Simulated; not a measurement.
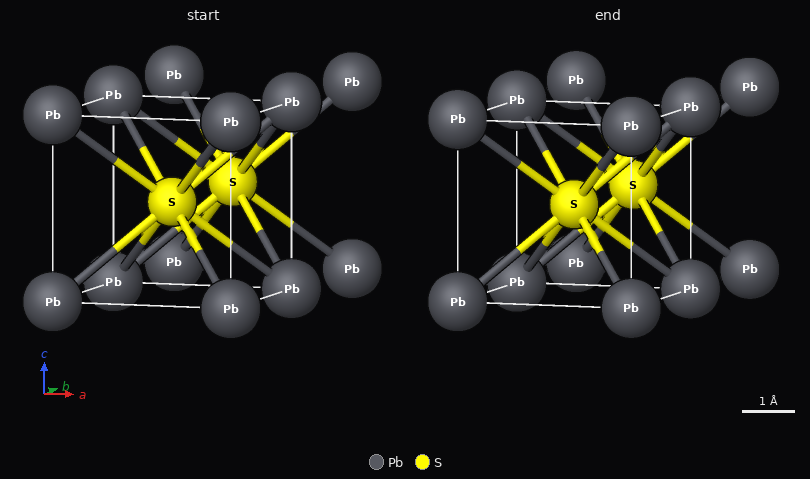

The structure of crystalline PbS (set up in Pm-3m) before (left) and after (right) a relaxation, at one scale.

Style: ball-and-stick. Shown: the cell of the calculation, repeated 1 × 2 × 1 with one cell outlined, slightly off an axis.

The run lets cell and atoms move.

The calculation used an electronic-structure code, Kohn-Sham DFT of a periodic cell, HSEsol, built-in PAW.

Input
```yaml
crystal:
  lattice:
    - [3.653659, 0.0, 0.0]
    - [0.0, 3.653659, 0.0]
    - [0.0, 0.0, 3.653659]
  atoms:
    - { symbol: Pb, position: [0.0, 0.0, 0.0] }
    - { symbol: S, position: [0.5, 0.5, 0.5] }
hamiltonian:
  xc:
    exchange: hjs_pbesol
    correlation: pbesol
    exx: { coeff: 0.25, omega: 0.207 }
  pseudopotentials: { kind: paw }
kpoints:
  mp_grid: { grid: [4, 4, 4] }
scf:
  occupations: { method: fermi_dirac, width: 0.05 }
output:
  forces: true
  stress: true
  eigenvalues: true
relax:
  f_tol: 0.01
  max_steps: 40
  cell: { stress_tol: 0.05 }
```

Run as
```bash
dft run input.yaml --threads 2 --pin off --max-ram 5632MiB --backend cpu --events-out ev --progress --plain --runs-dir out
```

### What changed between the two?

The energy falls by 27.2 meV per atom in 3 accepted moves (4 points after the start). All forces vanish by symmetry, so only the cell relaxes. The pressure goes from −4.45 to −0.01 GPa. At 1 point the geometry stayed and the basis and grid were re-selected for the new cell (energy shift of 0.2 meV per atom at most each time). No atom moves by more than 0.005 Å relative to the cell. The drawn cell changes as follows: a = b = c 3.654 → 3.563 Å (−2.5 %); the volume changes by −7.3 %. Among the contacts that change: Pb–S 3.164 → 3.085 Å. The space group stays Pm-3m (No. 221).

Limits of the set-up: the k-point mesh may be coarse for a cell with partly filled bands.

Cost: a run of the HSEsol cell relaxation behind this (2 atoms in its input) took 38 s (wall time) on 2 threads of Arm Neoverse V1, with a peak memory of 0.71 GiB. The host was shared, so the time is rough. The program was a development build.
